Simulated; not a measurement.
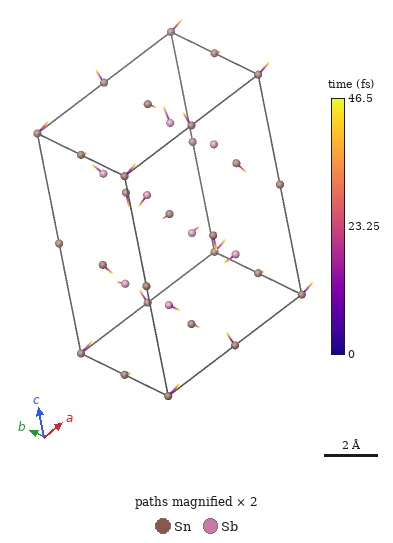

First-principles dynamics of a 16-atom cell of SnSb (set up in Fm-3m), 46 fs long. Lines trace each atom's path, coloured by time; spheres stand at the starting positions. The excursions are magnified 2 times. Seen slightly off an axis in the reduced simulation cell.

Level of theory: DFT PBEsol, scalar-relativistic, plane waves, PAW. Set-up: plane-wave cutoff 420 eV; k-point mesh 2 × 2 × 2; Fermi-Dirac smearing 0.155 eV; volume 1.06 times that of the reference cell; Nosé-Hoover thermostat (NVT); set temperature 1800 K; time step 1.5 fs.

Describe the motion.

In the second half of the run the atoms are, in the root-mean-square, this far from where they began (common drift taken out): Sn 0.20 Å, Sb 0.20 Å. The run lasts only 46 fs, too short to tell vibration from diffusion. Over the second half the temperature averages 1290 K (spread ±174 K). The potential energy still changes at the end, so equilibrium isn't shown. The potential energy in the second half lies on average 63.1 meV per atom above the first frame. The mean pressure there is −1.3 GPa. The conserved quantity stays between −0.00031 and 0.018 meV per atom of its start. A straight-line fit has a slope that amounts to +0.016 meV per atom over 46 fs (under 0.1 % of the mean kinetic energy), and the ripple about it is under 0.1 % of the kinetic energy's fluctuation. With a drift under 2 % and a ripple under 7 %, the integration is accurate.

The run took roughly 6 core-minutes on a shared host.
